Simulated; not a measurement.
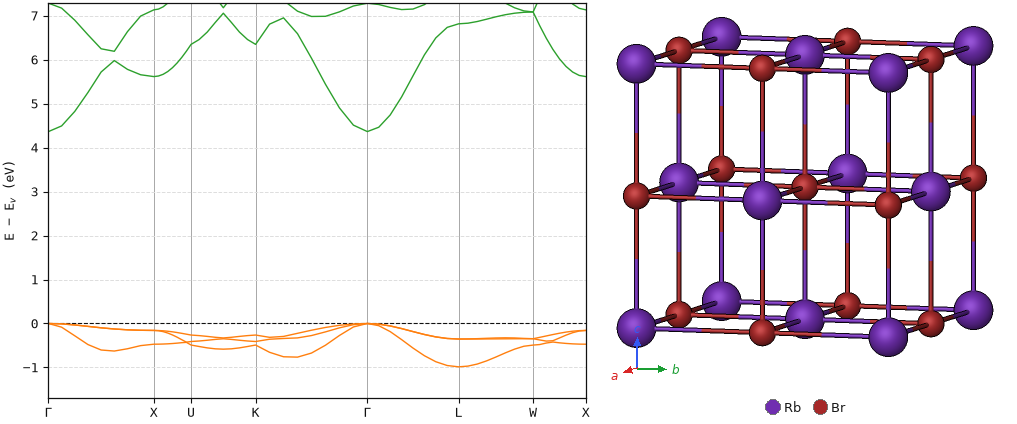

Band structure, beside the structure. Energies are counted from the top of the valence band. The path runs straight from each named point to the next.

Structure: RbBr, space group Fm-3m, 2 atoms in the cell; a = 4.85 Å, b = 4.85 Å, c = 4.85 Å, α = 60.00°, β = 60.00°, γ = 60.00°.

DFT, PBE, all-electron PAW with datasets made for the crystal, scalar-relativistic, no spin polarisation, 7×7×7 k mesh, 200 eV cutoff, Fermi-Dirac smearing of 0.03 eV.

> Read off the fundamental gap and say whether it is direct.

An insulator. The gap along this path is 4.36 eV and direct: both edges lie at Γ.

> How much do the top valence band and the lowest conduction band disperse along the path?

The top valence band spans 0.4 eV and the lowest conduction band 2.7 eV.

> How many bands meet at the valence-band top?

Three bands meet at the valence-band top at Γ: it is triply degenerate (spin aside).

The run behind this (2 atoms in its input) took 4.5 s of wall time on one thread (processor not recorded). The program was a development build.
